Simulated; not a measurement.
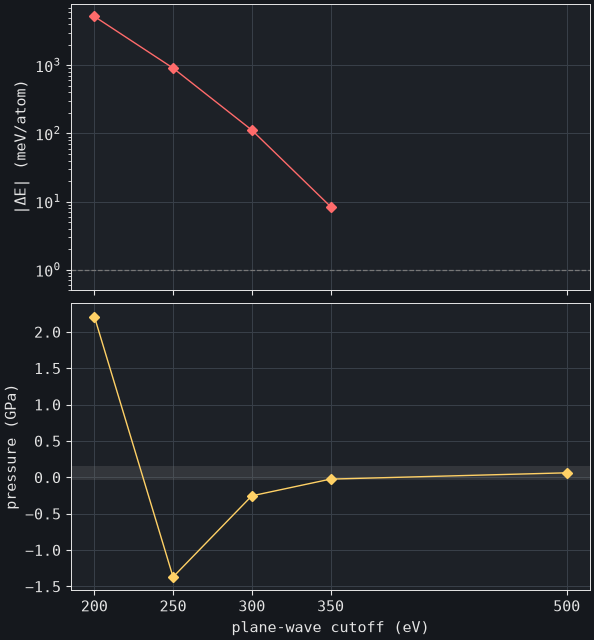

Scan of the plane-wave cutoff (density cutoff scaled with it).
- system: Ti (Im-3m, 1 atom in the cell)
- method: unnamed code, DFT, r2SCAN, PAW with the program's default frozen-core files, scalar-relativistic; 18×18×18 k-mesh, Fermi–Dirac smearing of 0.05 eV
ΔE is the free energy less its value at the largest setting, 500 eV.
Dashed lines or grey bands mark the tolerance: 1 meV/atom and 0.1 GPa.
The pressure holds the program's Pulay correction for the finite basis; without it, low cutoffs would be much further off.

Question: What is enough for the free energy to 1 meV/atom?

Answer: The free energy at the last setting but one, 350 eV, is still more than 1 meV/atom from the largest setting's value, so the scan doesn't show it converged. It is off by 5200 meV/atom at 200 eV, 110 meV/atom at 300 eV and 8.5 meV/atom at 350 eV (always above it). The smaller bases give higher energies, which fall towards the limit as the basis grows.

Question: And the pressure, to 0.1 GPa?

Answer: The pressure is within 0.1 GPa of the largest setting's value from 350 eV on. It is 2.2 GPa at 200 eV, −1.4 GPa at 250 eV, −0.3 GPa at 300 eV and 0.1 GPa at 500 eV.

Timing: 5 timed runs behind this took 2.3 to 5.2 s of wall time each (median 3.3 s), on one thread of Arm Neoverse V2. Launch command: `dft run input.yaml --threads 1 --pin off --max-ram 2048MiB --backend cpu --events-out ev --progress --plain --runs-dir out`. The hosts were shared, and the program was a development build.
